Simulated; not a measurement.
## Geometry relaxation of SnO₂ (part 2 of 2)

Continued. System: SnO₂ (6 atoms in the cell). Method: DFT r2SCAN, scalar-relativistic, plane waves, PAW, no spin polarisation; cutoff 500 eV, 4×4×6 k-mesh, Gaussian smearing of 0.1 eV. The structure derives from a Materials Project entry.

Geometry of the input (Å; fractional positions):
```
4.7880  0.0000  0.0000
0.0000  4.8666  0.0000
0.0000  0.0000  3.2409
Sn 0.5000  0.5000  0.5000
Sn 0.0000  0.0000  0.0000
O  0.2919  0.3210  0.0000
O  0.7919  0.1790  0.5000
O  0.2081  0.8210  0.5000
O  0.7081  0.6790  0.0000
```

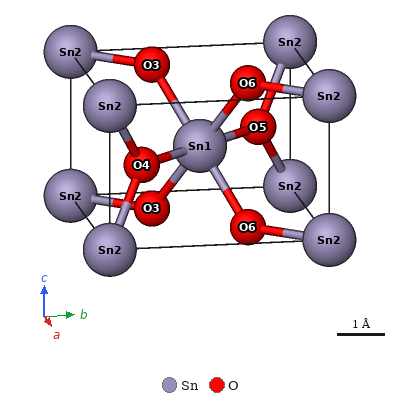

*The geometry at step 2 of the log (ball-and-stick view of the cell of the calculation, seen slightly off an axis; atoms are numbered from 1 in the order of the input).*

Output, continued:
```
SCF iter   1: F=—  HF=-14352.413355 eV  |F-HF|=—  |Δ(HF+E_count)|=         —  Δρ=9.62e-3  dr2=1.60e-2  dr2_τ=4.29e-1  ethr=3.06e-5  ⟨swp⟩=1.4  Hψ=5795  notcnv=0
preconditioner: auto → Resta (q_TF=auto, 2.581 Å⁻¹)  ε∞=3.3  [insulator: Δε(μ)=1.729 eV  Ē_g=20.771 eV  σ=0.100 eV  W_gap=1.00  n_scr=18 (ndim 8)  ℏωp=31.5 eV  f_vac=0.029  D(μ)=0.00/eV (n_scr^D=0)  ε∞_Penn≈3.3]
SCF iter   2: F=—  HF=-14352.427652 eV  |F-HF|=—  |Δ(HF+E_count)|=   1.43e-2  Δρ=4.79e-3  dr2=5.17e-3  dr2_τ=5.19e-4  ethr=3.06e-5  ⟨swp⟩=2.0  Hψ=2284  notcnv=0
SCF iter   3: F=—  HF=-14352.428155 eV  |F-HF|=—  |Δ(HF+E_count)|=   5.03e-4  Δρ=1.15e-3  dr2=4.99e-4  dr2_τ=1.06e-4  ethr=9.95e-6  ⟨swp⟩=2.6  Hψ=1638  notcnv=0
SCF iter   4: F=—  HF=-14352.428330 eV  |F-HF|=—  |Δ(HF+E_count)|=   1.75e-4  Δρ=4.23e-4  dr2=5.43e-5  dr2_τ=1.06e-5  ethr=9.59e-7  ⟨swp⟩=2.0  Hψ=1603  notcnv=0
SCF iter   5: F=—  HF=-14352.428388 eV  |F-HF|=—  |Δ(HF+E_count)|=   5.72e-5  Δρ=2.48e-4  dr2=1.81e-5  dr2_τ=2.51e-6  ethr=1.04e-7  ⟨swp⟩=2.2  Hψ=1496  notcnv=0
SCF iter   6: F=—  HF=-14352.428411 eV  |F-HF|=—  |Δ(HF+E_count)|=   2.34e-5  Δρ=5.08e-5  dr2=6.60e-7  dr2_τ=8.02e-8  ethr=3.49e-8  ⟨swp⟩=2.0  Hψ=1728  notcnv=0
SCF iter   7: F=-14352.428411 eV  HF=-14352.428411 eV  |F-HF|=8.44e-9  |Δ(HF+E_count)|=   3.21e-7  Δρ=1.54e-5  dr2=7.05e-8  dr2_τ=8.84e-9  ethr=5.03e-10  ⟨swp⟩=5.7  Hψ=4444  notcnv=0
SCF 4 converged in 7 iterations: F = -14352.428411 eV  dr2 = 7.05e-8
relax step   4: F+E_penalty+E_count = -14352.42841131 eV  Δ(F+E_penalty+E_count) = -4.730e-3 eV  max|allowed force component| = 3.933e-2 eV/Å  Δτ_max = 0.0513 Å  P = +0.001 GPa  Ω = 72.485 Å³  energy of the carried Pulay correction = +1.401e-3 eV  (7 SCF iters, dr2 threshold 2.62e-7 eV, accepted)
Initial wavefunctions: pseudopotential atomic-orbital guess (no wavefunctions were taken with the density)
iter 1 solved again at ethr=3.30e-8 eV; its pass at ethr=3.10e-3 eV (dr2=1.72e-5 eV) is discarded
SCF iter   1: F=—  HF=-14352.426833 eV  |F-HF|=—  |Δ(HF+E_count)|=         —  Δρ=1.25e-4  dr2=1.10e-6  dr2_τ=4.50e-6  ethr=3.30e-8  ⟨swp⟩=3.6  Hψ=8297  notcnv=0
preconditioner: auto → Resta (q_TF=auto, 2.581 Å⁻¹)  ε∞=3.3  [insulator: Δε(μ)=1.766 eV  Ē_g=20.795 eV  σ=0.100 eV  W_gap=1.00  n_scr=18 (ndim 8)  ℏωp=31.5 eV  f_vac=0.030  D(μ)=0.00/eV (n_scr^D=0)  ε∞_Penn≈3.3]
SCF iter   2: F=—  HF=-14352.426836 eV  |F-HF|=—  |Δ(HF+E_count)|=   3.36e-6  Δρ=6.54e-5  dr2=3.14e-7  dr2_τ=3.69e-7  ethr=2.12e-9  ⟨swp⟩=2.5  Hψ=1728  notcnv=0
SCF iter   3: F=—  HF=-14352.426837 eV  |F-HF|=—  |Δ(HF+E_count)|=   6.75e-7  Δρ=7.69e-6  dr2=2.61e-8  dr2_τ=5.41e-9  ethr=6.04e-10  ⟨swp⟩=2.0  Hψ=1726  notcnv=0
SCF iter   4: F=-14352.426837 eV  HF=-14352.426837 eV  |F-HF|=2.07e-10  |Δ(HF+E_count)|=   5.94e-9  Δρ=1.38e-6  dr2=7.22e-10  dr2_τ=9.48e-11  ethr=1.15e-11  ⟨swp⟩=6.5  Hψ=4738  notcnv=0
SCF 5 converged in 4 iterations: F = -14352.426837 eV  dr2 = 7.22e-10
  greatest PAW one-centre occupation: 0.996 electrons in one spin orbital (limit 2), on the Sn atom at site 1 (counted from 0), in its partial waves of l = 2
relax step   5: F+E_penalty+E_count = -14352.42683712 eV  Δ(F+E_penalty+E_count) = +1.574e-3 eV  max|allowed force component| = 3.938e-2 eV/Å  Δτ_max = 0.0000 Å  P = +0.018 GPa  Ω = 72.485 Å³  stress off target by 9.03e-2 GPa  SCF on the basis re-selected at this cell (its energy is not comparable with the rows above)  (4 SCF iters)
basis re-selected at this cell: Δ(F+E_penalty+E_count) = +1.574e-3 eV, ΔP = +0.017 GPa vs the last step (what re-selecting the basis moved, of the pressure what is left beyond the Pulay correction that the steps carried, after the strain that the cell walked since its last selection, with what the two solves' SCF thresholds leave and, on support functions, any second-order correction that the steps lacked; it is no measure of the basis error at this ecutwfc). This SCF's stress stands 9.03e-2 GPa from its target on what of the cell is left free (relax.cell.stress_tol is 5.00e-1 GPa) and its largest allowed force component is 3.94e-2 eV/Å (relax.f_tol is 5.00e-2 eV/Å): within both
SCF converged after 4 iterations
Free energy (F): -14352.426837 eV
Harris-Foulkes:  -14352.426837 eV  (|F-HF|=2.07e-10)
Internal energy: -14352.426837 eV  (E = F + TS)
E sigma→0 (E₀):  -14352.426837 eV
Fermi energy:    9.772529 eV
--- Per-component energies (eV) ---
  E_band       = -164.596039
  E_kinetic    = 1085.767857
  E_local      = -2883.486838  (includes V_loc(G=0)·N_el)
  E_nonlocal   = 131.548644
  E_hartree    = 1501.229831
  E_xc         = -1035.811611
  E_vxc        = -622.678667  (∫ρ·V_xc dr)
  E_paw        = -8986.315339  (= ΣΔE_a)
  E_vpaw       = -917.505958  (= ΣTr[D̂ρ^β])
  E_aug_tail   = 0.003899  (compensation charges beyond the density's cutoff)
  E_vtau       = 39.295401  (kinetic-family band-sum trace: ∫τ·v_τ [+ j·A + Jᵃ·Aᵃ] dr)
  E_ewald      = -4166.706157
  E_core_change = 1.342876  (= ΣΔE_core)
  E_smearing   = -0.000000  (= −TS)
  E_closure    = 0.000000  (closes the sum)
  Σ components = -14352.426837   (vs F -14352.426837, Δ=0.00e0)
--- Forces (eV/Å), atoms counted from 1 ---
  atom   1  Sn     0.00000000     0.00000000     0.00000000
  atom   2  Sn    -0.00000000     0.00000000     0.00000000
  atom   3  O      0.03938050     0.03146193     0.00000000
  atom   4  O      0.03938050    -0.03146193     0.00000000
  atom   5  O     -0.03938050     0.03146193     0.00000000
  atom   6  O     -0.03938050    -0.03146193     0.00000000
  max |Σ_I F_I| component: 0.00e0 eV/Å
--- Stress (GPa, compression-positive) ---
        0.003794       0.000000       0.000000
        0.000000       0.090315       0.000000
        0.000000       0.000000      -0.041136
  P = ⅓ Tr σ = 0.0177 GPa (0.177 kbar)
--- Band table (eV; the first three rows and the last of 36) ---
  k-point 0: bands = ["-12.8726", "-11.9806", "-11.6950", "-11.6762", "-11.6759", "-11.6276", "-11.5516", "-11.4674", "-11.4357", "-11.4356", "-10.8068", "-9.1431", "-9.1368", "-7.1684", "0.8263", "4.8471", "4.8795", "4.9967", "5.7613", "6.9426", "7.0211", "7.6809", "7.6869", "8.1185", "8.1230", "8.8895", "10.6556", "15.7236", "15.9330", "15.9387", "20.0158", "20.3253"]
  k-point 1: bands = ["-12.7408", "-11.9695", "-11.9694", "-11.8164", "-11.6603", "-11.6480", "-11.5411", "-11.4683", "-11.4676", "-11.4673", "-10.6723", "-8.6909", "-8.6858", "-7.3942", "0.8413", "4.8003", "5.0967", "5.1252", "5.4586", "5.9446", "6.7861", "6.7897", "6.7941", "8.1351", "8.1361", "8.6585", "12.1249", "16.2353", "17.0358", "17.0404", "18.8639", "21.4436"]
  k-point 2: bands = ["-12.4212", "-12.4073", "-12.4071", "-11.8243", "-11.5377", "-11.5177", "-11.5168", "-11.5167", "-11.5161", "-11.4742", "-10.1215", "-8.0849", "-7.9227", "-7.9197", "1.0472", "3.3904", "4.7160", "5.2473", "5.2488", "5.9029", "5.9324", "6.0177", "6.4656", "7.8930", "7.8987", "8.0373", "14.2444", "16.5341", "18.4957", "19.1054", "19.1087", "20.8417"]
  k-point 35: bands = ["-12.5993", "-12.5993", "-12.0925", "-12.0925", "-11.5427", "-11.5427", "-11.4845", "-11.4845", "-11.4467", "-11.4467", "-8.9570", "-8.9570", "-7.6373", "-7.6373", "1.0408", "1.0408", "3.9261", "3.9261", "6.3722", "6.3722", "6.5595", "6.5595", "7.9437", "7.9437", "8.0400", "8.0400", "14.3845", "14.3845", "18.5527", "18.5527", "20.7874", "20.7874"]
--- Relaxed structure (4 steps of the walk, 4 accepted, 1 SCFs on fresh bases) ---
  F+E_penalty+E_count = -14352.42683712 eV   max|allowed force component| = 3.938e-2 eV/Å   (the final SCF, on the basis selected at the relaxed cell)
  cell:  # Å, volume = 72.4852 Å³
    - [4.7587777141686844, 0.0, 0.0]
    - [0.0, 4.759303158298424, 0.0]
    - [0.0, 0.0, 3.2004453160988997]
  atoms:
    - { symbol: Sn, position: [0.49999999999999994, 0.49999999999999994, 0.49999999999999994] }
    - { symbol: Sn, position: [3.623061877092849e-19, 5.940937177868733e-20, 0.0] }
    - { symbol: O, position: [0.3045817969659199, 0.306575612016642, 0.0] }
    - { symbol: O, position: [0.80458179696592, 0.1934243879833579, 0.49999999999999994] }
    - { symbol: O, position: [0.19541820303407997, 0.8065756120166421, 0.49999999999999994] }
    - { symbol: O, position: [0.6954182030340798, 0.6934243879833577, 0.0] }
```

Trajectory as extended XYZ (Å, eV, eV/Å), 5 frames, from step=1 to step=5:
```
6
Lattice="4.7880 0.0000 0.0000 0.0000 4.8666 0.0000 0.0000 0.0000 3.2409" Properties=species:S:1:pos:R:3:forces:R:3 step=1 energy=-14352.32860 pressure_GPa=-8.21
Sn    2.3940    2.4333    1.6204    0.0000   0.0000   0.0000
Sn    0.0000    0.0000    0.0000    0.0000   0.0000   0.0000
O     1.3974    1.5624    0.0000    0.1258  -0.0432   0.0000
O     3.7914    0.8709    1.6204    0.1258   0.0432   0.0000
O     0.9966    3.9957    1.6204   -0.1258  -0.0432   0.0000
O     3.3906    3.3042    0.0000   -0.1258   0.0432   0.0000
6
Lattice="4.7334 0.0000 0.0000 0.0000 4.7903 0.0000 0.0000 0.0000 3.1911" Properties=species:S:1:pos:R:3:forces:R:3 step=2 energy=-14352.41858 pressure_GPa=0.29
Sn    2.3667    2.3952    1.5956    0.0000   0.0000   0.0000
Sn    0.0000    0.0000    0.0000    0.0000   0.0000   0.0000
O     1.3923    1.5227    0.0000    0.0183  -0.0674   0.0000
O     3.7590    0.8725    1.5956    0.0183   0.0674   0.0000
O     0.9744    3.9178    1.5956   -0.0183  -0.0674   0.0000
O     3.3411    3.2676    0.0000   -0.0183   0.0674   0.0000
6
Lattice="4.7366 0.0000 0.0000 0.0000 4.7798 0.0000 0.0000 0.0000 3.1995" Properties=species:S:1:pos:R:3:forces:R:3 step=3 energy=-14352.42368 pressure_GPa=0.12
Sn    2.3683    2.3899    1.5998    0.0000   0.0000   0.0000
Sn    0.0000    0.0000    0.0000    0.0000   0.0000   0.0000
O     1.4102    1.5041    0.0000   -0.0056  -0.0647   0.0000
O     3.7785    0.8858    1.5998   -0.0056   0.0647   0.0000
O     0.9582    3.8940    1.5998    0.0056  -0.0647   0.0000
O     3.3265    3.2757    0.0000    0.0056   0.0647   0.0000
6
Lattice="4.7588 0.0000 0.0000 0.0000 4.7593 0.0000 0.0000 0.0000 3.2004" Properties=species:S:1:pos:R:3:forces:R:3 step=4 energy=-14352.42841 pressure_GPa=0.00
Sn    2.3794    2.3797    1.6002    0.0000   0.0000   0.0000
Sn    0.0000    0.0000    0.0000    0.0000   0.0000   0.0000
O     1.4494    1.4591    0.0000    0.0393   0.0314   0.0000
O     3.8288    0.9206    1.6002    0.0393  -0.0314   0.0000
O     0.9300    3.8387    1.6002   -0.0393   0.0314   0.0000
O     3.3093    3.3002    0.0000   -0.0393  -0.0314   0.0000
6
Lattice="4.7588 0.0000 0.0000 0.0000 4.7593 0.0000 0.0000 0.0000 3.2004" Properties=species:S:1:pos:R:3:forces:R:3 step=5 energy=-14352.42684 pressure_GPa=0.02
Sn    2.3794    2.3797    1.6002    0.0000   0.0000   0.0000
Sn    0.0000    0.0000    0.0000    0.0000   0.0000   0.0000
O     1.4494    1.4591    0.0000    0.0394   0.0315   0.0000
O     3.8288    0.9206    1.6002    0.0394  -0.0315   0.0000
O     0.9300    3.8387    1.6002   -0.0394   0.0315   0.0000
O     3.3093    3.3002    0.0000   -0.0394  -0.0315   0.0000
```

Results in brief:

```tsv
quantity	value
outcome	converged
space group (tolerance 0.01 Å)	Pnnm (58)
electrons treated	52
free energy	−14352.4268 eV
Fermi energy	9.773 eV
gap on the k-point mesh	1.77 eV
pressure	0.02 GPa
final volume	72.49 Å³
largest force (length of the vector) at the end	0.050 eV/Å
final cell	a = 4.759 Å, b = 4.759 Å, c = 3.200 Å, α = 90.00°, β = 90.00°, γ = 90.00°
hardware	2 threads of Intel Xeon @ 2.70GHz, 189 GiB of memory available, shared host
wall time	39 s (CPU time 74 s)
peak memory	0.57 GiB
```
